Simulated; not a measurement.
# Run report: Al$_{2}$O$_{3}$, single-point calculation

Al$_{2}$O$_{3}$ (5 atoms in the cell), computed with DFT r2SCAN, scalar-relativistic, plane waves, PAW, no spin polarisation.

The structure derives from a Materials Project entry. Figures and captions count atoms from 1; the log counts them from 0 in places.

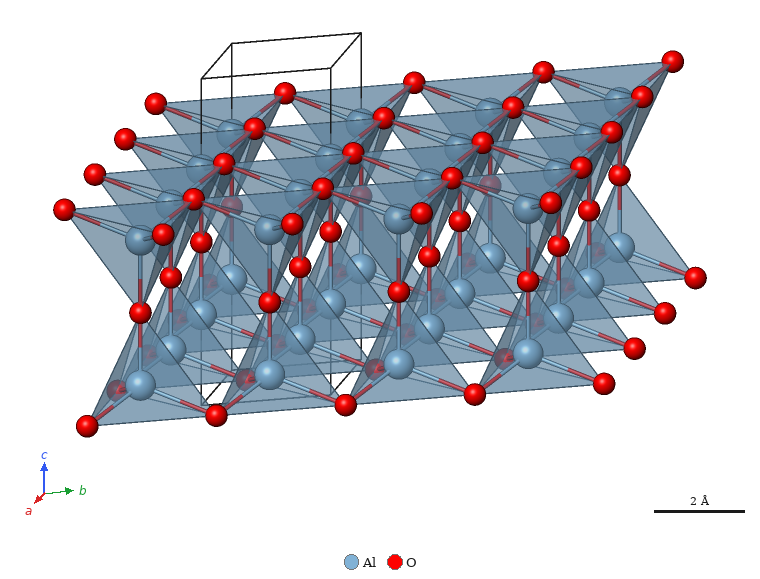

Fig. 1: The structure as given in the input (polyhedral view of the cell of the calculation, repeated 3 × 3 × 1, seen slightly off an axis; polyhedra are completed across the faces of the cell).

**Key numbers**

```json
{"quantity": "outcome", "value": "converged"}
{"quantity": "space group (tolerance 0.01 Å)", "value": "P-3m1 (164)"}
{"quantity": "electrons treated", "value": "24"}
{"quantity": "free energy", "value": "−2793.8257 eV"}
{"quantity": "Fermi energy", "value": "6.093 eV"}
{"quantity": "gap on the k-point mesh", "value": "2.96 eV"}
{"quantity": "pressure", "value": "−5.51 GPa"}
{"quantity": "largest force (length of the vector)", "value": "0.390 eV/Å"}
{"quantity": "hardware", "value": "1 thread of Oxide Virtual Turin-like (Zen 5), 32 GiB of memory available, shared host"}
{"quantity": "wall time", "value": "7.2 s"}
{"quantity": "peak memory", "value": "0.54 GiB"}
```

**Notes**

The cell is under a tension of 5.5 GPa at this level, so it is not at its volume of zero pressure.

**The input**
```yaml
crystal:
  lattice:
    - [3.017482544, 0.0, 0.0]
    - [-1.508741272, 2.6132165386, 0.0]
    - [0.0, 0.0, 7.5746360022]
  atoms:
    - { symbol: Al, position: [0.0, 0.0, 0.277951] }
    - { symbol: Al, position: [0.0, 0.0, 0.722049] }
    - { symbol: O, position: [0.3333333333, 0.6666666667, 0.199454] }
    - { symbol: O, position: [0.6666666667, 0.3333333333, 0.800546] }
    - { symbol: O, position: [0.0, 0.0, 0.5] }
basis:
  ecutwfc: 500
kpoints:
  mp_grid: { grid: [12, 12, 4] }
hamiltonian:
  xc: r2scan
scf:
  occupations: { method: gaussian, width: 0.05 }
output:
  forces: true
  stress: true
  eigenvalues: true
  write_density: true
  write_potential: true
  elf: true
  volumetric_format: npy
```

Launch command:
```bash
dft run input.yaml --threads 1 --pin off --max-ram 2560MiB --backend cpu --events-out ev --progress --plain --runs-dir out
```

**Output**
```
Engine: dft, x86_64-unknown-linux-gnu
Pseudopotentials: kind: paw
Pseudopotential: Al, paw, valence charge 3, recommended cutoff 500 eV (meta_gga), Al.paw
Pseudopotential: O, paw, valence charge 6, recommended cutoff 500 eV (meta_gga), O.paw
Functional definition: r2SCAN
  parameter k0 = 0.174
  parameter k1 = 0.065
  parameter a1 = 4.9479
  exchange = r2scan_x(k0 = k0, k1 = k1, a1 = a1)
  correlation = r2scan_c
Crystal: 5 atoms, lattice volume = 59.729 Å³
Basis set: ecut = 500 eV, 1539 PW (Γ), exchange–correlation on 96×96×240 points (64 copies of the dense FFT grid, shifted against one another)
Bands: 17, of which v1, the nominal top of the filled ones, is band 12 counted from 1 (11 counted from 0)
Symmetry: 12 space group operations
Space group: P-3m1 (ITA 164), of the structure as read, at distance tolerance 3.9e-5 Å
k-points: 69 of 576
Non-local potential: Al, projectors of the file, l = 0: 2, l = 1: 2, l = 2: 1
Non-local potential: O, projectors of the file, l = 0: 2, l = 1: 2, l = 2: 1
PAW form: soft (Blöchl's): semilocal exchange-correlation on the pseudo side does not see the compensation charge
PAW frozen core: Al, regenerated for the run's functional (the file was generated under x = pbe(κ = 0.804, μ = 0.2195149727645171), c = pbe(β = 0.06672455060314922))
PAW frozen core: O, regenerated for the run's functional (the file was generated under x = pbe(κ = 0.804, μ = 0.2195149727645171), c = pbe(β = 0.06672455060314922))
PAW one-centre angular grid: Al, 302 points (default); XC on 160 Gauss nodes
PAW one-centre angular grid: O, 302 points (default); XC on 160 Gauss nodes
Initial density: superposition of atomic densities (neutral atoms: chi_scale 0, normalization atom), corrected by the library's trained network
Initial wavefunctions: pseudopotential atomic-orbital guess
Functional: x = r2scan, c = r2scan; τ floored in thin density (d = 2e-4 eV/Å³)
SCF iter   1: F=—  HF=-2793.689242 eV  |F-HF|=—  |Δ(HF+E_count)|=         —  Δρ=6.58e-3  dr2=3.16e-2  dr2_τ=2.81e-1  ethr=1.77e-3  ⟨swp⟩=6.0  Hψ=6930  notcnv=0
preconditioner: auto → none  [insulator: Δε(μ)=3.162 eV  Ē_g=16.290 eV  σ=0.050 eV  W_gap=1.00  n_scr=4 (ndim 8)  ℏωp=23.5 eV  f_vac=0.039  D(μ)=0.00/eV (n_scr^D=0)  ε∞_Penn≈3.1]
SCF iter   2: F=—  HF=-2793.827046 eV  |F-HF|=—  |Δ(HF+E_count)|=   1.38e-1  Δρ=5.05e-3  dr2=6.79e-3  dr2_τ=1.42e-3  ethr=1.32e-4  ⟨swp⟩=3.0  Hψ=2974  notcnv=0  defer=69
SCF iter   3: F=—  HF=-2793.826084 eV  |F-HF|=—  |Δ(HF+E_count)|=   9.62e-4  Δρ=2.02e-3  dr2=1.72e-3  dr2_τ=2.41e-4  ethr=2.83e-5  ⟨swp⟩=2.0  Hψ=2027  notcnv=0  defer=69
SCF iter   4: F=—  HF=-2793.825748 eV  |F-HF|=—  |Δ(HF+E_count)|=   3.36e-4  Δρ=6.70e-4  dr2=2.60e-4  dr2_τ=4.95e-5  ethr=7.18e-6  ⟨swp⟩=2.0  Hψ=1774  notcnv=0  defer=69
SCF iter   5: F=—  HF=-2793.825688 eV  |F-HF|=—  |Δ(HF+E_count)|=   5.99e-5  Δρ=1.34e-4  dr2=7.83e-6  dr2_τ=6.40e-7  ethr=1.08e-6  ⟨swp⟩=2.2  Hψ=2254  notcnv=0  defer=69
SCF iter   6: F=—  HF=-2793.825688 eV  |F-HF|=—  |Δ(HF+E_count)|=   2.28e-7  Δρ=6.22e-5  dr2=2.69e-6  dr2_τ=1.17e-7  ethr=3.26e-8  ⟨swp⟩=2.1  Hψ=1885  notcnv=0  defer=69
SCF iter   7: F=—  HF=-2793.825687 eV  |F-HF|=—  |Δ(HF+E_count)|=   2.62e-7  Δρ=2.57e-5  dr2=4.09e-7  dr2_τ=1.28e-8  ethr=1.12e-8  ⟨swp⟩=2.0  Hψ=1725  notcnv=0  defer=69
SCF iter   8: F=-2793.825687 eV  HF=-2793.825687 eV  |F-HF|=6.70e-9  |Δ(HF+E_count)|=   2.32e-8  Δρ=5.72e-6  dr2=1.99e-8  dr2_τ=6.10e-10  ethr=4.17e-10  ⟨swp⟩=12.8  Hψ=8012  notcnv=0
SCF 1 converged in 8 iterations: F = -2793.825687 eV  dr2 = 1.99e-8
  greatest PAW one-centre occupation: 0.868 electrons in one spin orbital (limit 2), on the O atom at site 4 (counted from 0), in its partial waves of l = 0
```

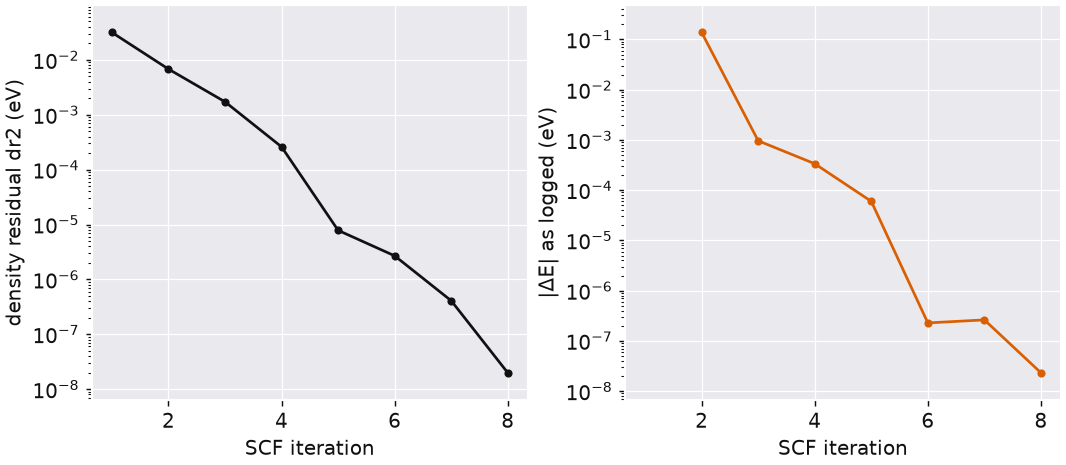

Fig. 2: Convergence of the self-consistent field: density residual dr2 and size of the energy change against the SCF iteration. The residual falls at every step.

```
SCF converged after 8 iterations
Free energy (F): -2793.825687 eV
Harris-Foulkes:  -2793.825687 eV  (|F-HF|=6.70e-9)
Internal energy: -2793.825687 eV  (E = F + TS)
E sigma→0 (E₀):  -2793.825687 eV
Fermi energy:    6.092763 eV
--- Per-component energies (eV) ---
  E_band       = -74.396645
  E_kinetic    = 585.793201
  E_local      = -1331.510334  (includes V_loc(G=0)·N_el)
  E_nonlocal   = 160.435004
  E_hartree    = 495.629976
  E_xc         = -296.664812
  E_vxc        = -384.622689  (∫ρ·V_xc dr)
  E_paw        = -1428.072286  (= ΣΔE_a)
  E_vpaw       = -119.940510  (= ΣTr[D̂ρ^β])
  E_aug_tail   = 0.003184  (compensation charges beyond the density's cutoff)
  E_vtau       = 24.189646  (kinetic-family band-sum trace: ∫τ·v_τ [+ j·A + Jᵃ·Aᵃ] dr)
  E_ewald      = -979.223582
  E_core_change = -0.216039  (= ΣΔE_core)
  E_smearing   = -0.000000  (= −TS)
  E_closure    = 0.000000  (closes the sum)
  Σ components = -2793.825687   (vs F -2793.825687, Δ=0.00e0)
--- Forces (eV/Å), atoms counted from 1 ---
  atom   1  Al     0.00000000    -0.00000000     0.17297783
  atom   2  Al     0.00000000     0.00000000    -0.17297783
  atom   3  O      0.00000000     0.00000000     0.39021971
  atom   4  O     -0.00000000    -0.00000000    -0.39021971
  atom   5  O     -0.00000000     0.00000000     0.00000000
  max |Σ_I F_I| component: 5.55e-17 eV/Å
--- Stress (GPa, compression-positive) ---
       -5.210769       0.000000      -0.000000
        0.000000      -5.210769      -0.000000
       -0.000000       0.000000      -6.102963
  P = ⅓ Tr σ = -5.5082 GPa (-55.082 kbar)
--- Band table (eV; the first three rows and the last of 69) ---
  k-point 0: bands = ["-16.0189", "-15.8366", "-13.2353", "-1.2901", "0.0277", "0.7921", "0.7921", "0.8072", "0.8072", "2.1911", "4.6134", "4.6134", "7.5705", "9.6626", "12.7098", "16.1016", "16.1230"]
  k-point 1: bands = ["-15.9939", "-15.8646", "-13.2309", "-1.4267", "0.3742", "0.7890", "0.7890", "0.8104", "0.8104", "1.9099", "4.6132", "4.6132", "7.8738", "9.3228", "13.0389", "14.9379", "17.3864"]
  k-point 2: bands = ["-15.9387", "-15.9229", "-13.2265", "-1.5334", "0.7866", "0.7866", "0.8128", "0.8128", "0.8703", "1.4531", "4.6131", "4.6131", "8.4942", "8.6759", "13.6072", "14.1400", "17.5853"]
  k-point 68: bands = ["-15.0071", "-15.0071", "-12.7543", "-1.9822", "-1.5984", "-1.5984", "-1.3656", "0.9600", "1.0999", "1.0999", "3.1114", "3.1114", "12.1653", "12.1653", "13.0401", "15.7306", "16.3237"]
```

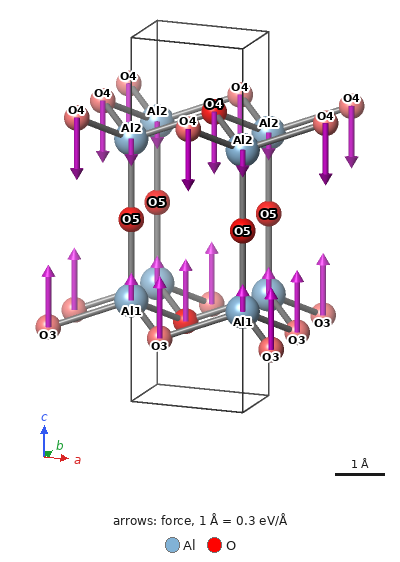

Fig. 3: Forces on the atoms as pink arrows (ball-and-stick view of the cell of the calculation, seen slightly off an axis; neighbours outside the cell are drawn fainter; atoms are numbered from 1 in the order of the input). The largest act on O3, O4 (0.39 eV/Å); Al1, Al2 (0.17 eV/Å). The geometry is not a stationary point of this energy.

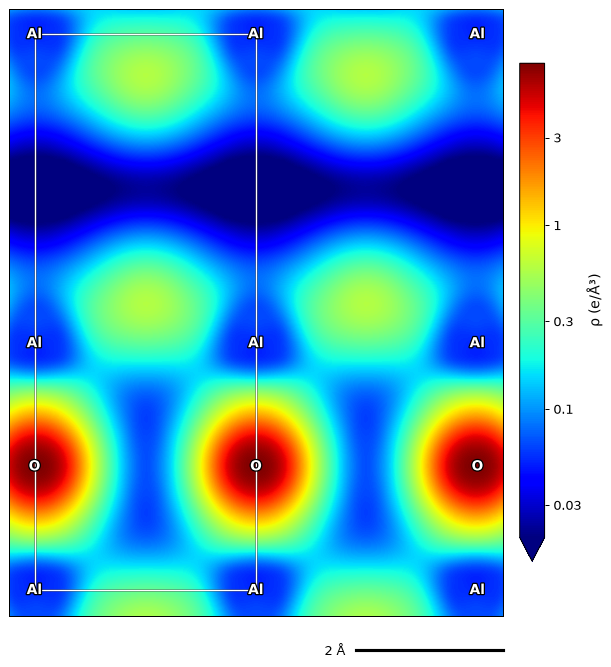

Fig. 4: Valence electron density on the (010) plane of the conventional cell. Atoms in the plane: Al and O. Al–O (1.68 Å): ρ is about 0.91 e/Å³ halfway. Away from the nuclei the density in this plane falls to 0.01 e/Å³ at its lowest. The fields are those of the smooth PAW valence density.

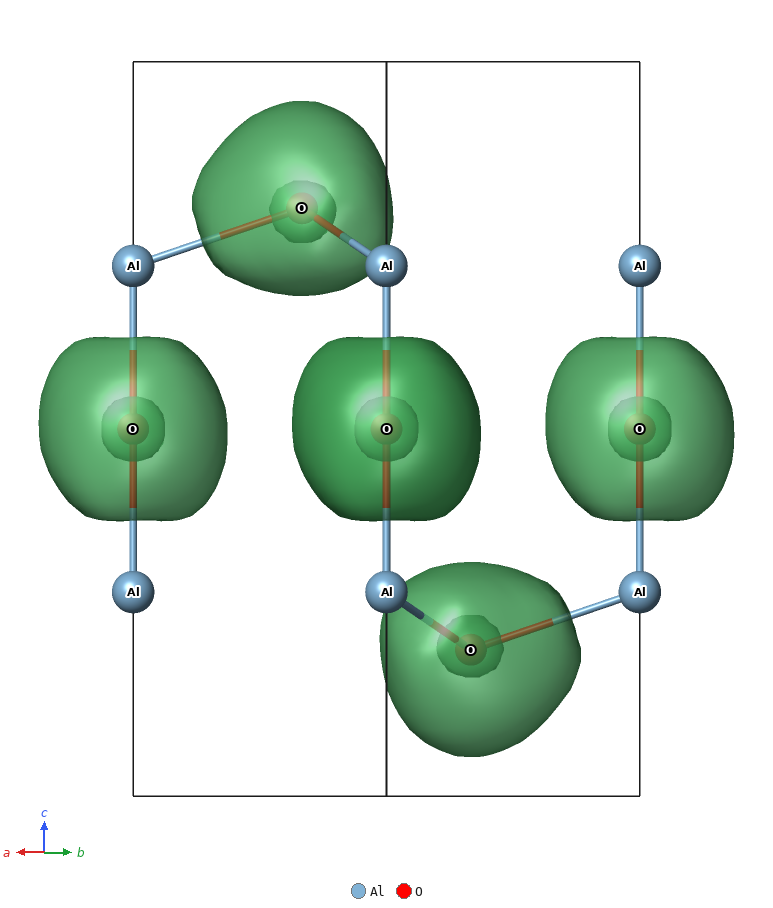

Fig. 5: Isosurface of the ELF at 0.65 (green), seen along [110]. Only the valence region is drawn (cores and ρ < 0.01 e/Å³ removed). Sticks mark near contacts. The outline is the cell set on symmetry axes. Along the contacts the grid gives the following. Al–O (1.68 Å): the ELF is about 0.80 at the midpoint. Al–O (1.84 Å): the ELF is about 0.85 at the midpoint.

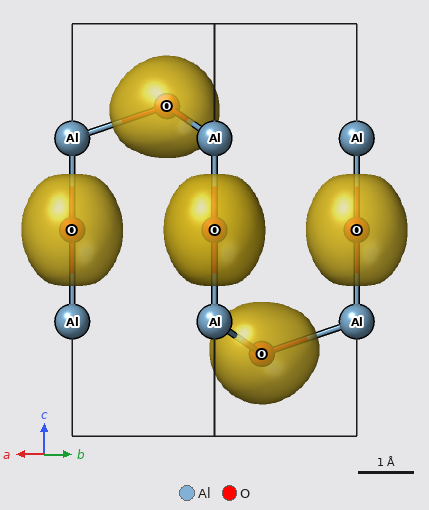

Fig. 6: Isosurface of the valence electron density at 0.4 e/Å³ (yellow), seen along [110]. Sticks mark near contacts. The outline is the cell set on symmetry axes. At this value the density breaks into separate islands; it holds about 75 % of the electrons treated as valence. On the grid the lowest density along these lines, outside the cores, is 0.71 e/Å³ (Al–O, 1.68 Å) and 0.53 e/Å³ (Al–O, 1.84 Å).
